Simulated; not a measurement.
Read the following structure.

```yaml
crystal:
  lattice:
    - [4.90651, 0.00000, 0.00000]
    - [0.00000, 4.90651, 0.00000]
    - [0.00000, 0.00000, 4.90651]
  atoms:
    - { symbol: Zr, position: [0.00000, 0.00000, 0.00000] }
    - { symbol: B, position: [0.50000, 0.00000, 0.00000] }
    - { symbol: Zr, position: [0.00000, 0.50000, 0.50000] }
    - { symbol: B, position: [0.50000, 0.50000, 0.50000] }
    - { symbol: Zr, position: [0.50000, 0.00000, 0.50000] }
    - { symbol: B, position: [0.00000, 0.00000, 0.50000] }
    - { symbol: Zr, position: [0.50000, 0.50000, 0.00000] }
    - { symbol: B, position: [0.00000, 0.50000, 0.00000] }
```

> Work out the structure from the coordinates.

The stoichiometry is ZrB. Symmetry: Fm-3m (No. 225), face-centred cubic lattice. Type of structure: rock salt (NaCl type). Content of the cell: 4 Zr, 4 B (Z = 4). Zr is coordinated by six B in an octahedral arrangement at 2.45 Å. B is linked to six Zr in an octahedral arrangement at 2.45 Å. Not all metal-metal contacts are counted. The bonds build a three-dimensional framework.

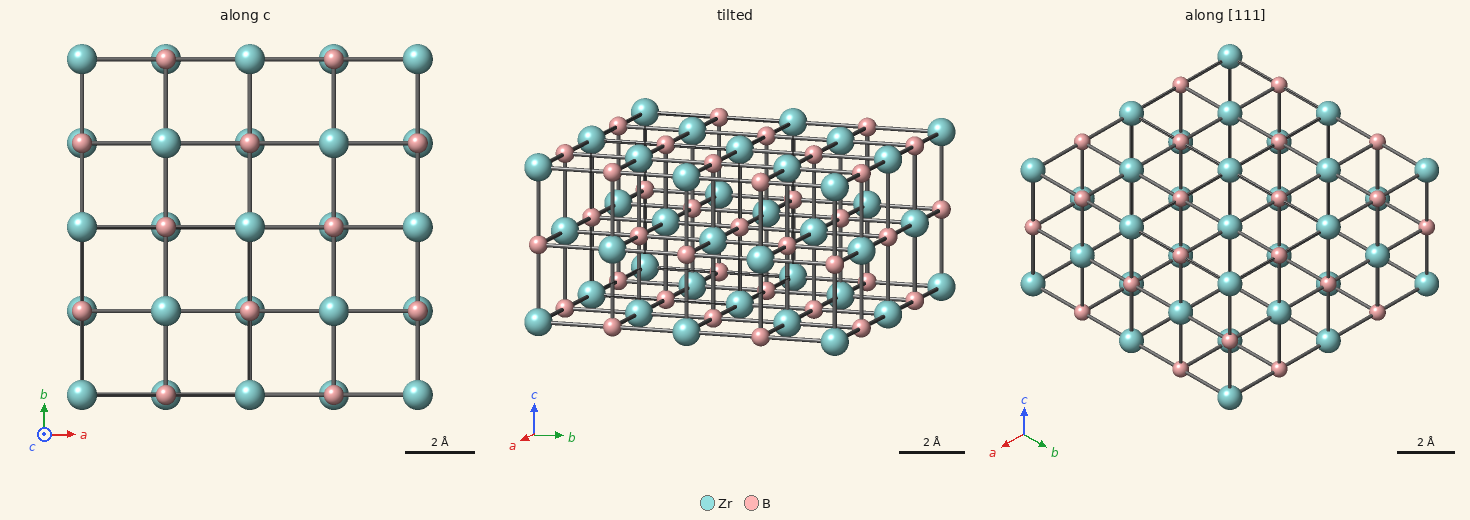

A ball-and-stick rendering, viewed along the c axis, slightly off an axis and along [111]. A 2×2×1 array of cells is drawn; the conventional unit cell has the solid edges.

The initial geometry was a structure as deposited in the Crystallography Open Database. The final geometry of a relaxation with DFT PBE, scalar-relativistic, plane waves, PAW is shown.

Time and hardware: a run of the PBE cell relaxation behind this (2 atoms in its input) needed 7.9 s (wall time) on one thread of Intel Xeon Platinum 8488C (Sapphire Rapids), with a peak memory of 0.38 GiB. Launch command: `dft run input.yaml --threads 1 --pin off --max-ram 3072MiB --backend cpu --events-out ev --progress --plain --runs-dir out`. The host was shared, so the time is rough. The program was a development build.
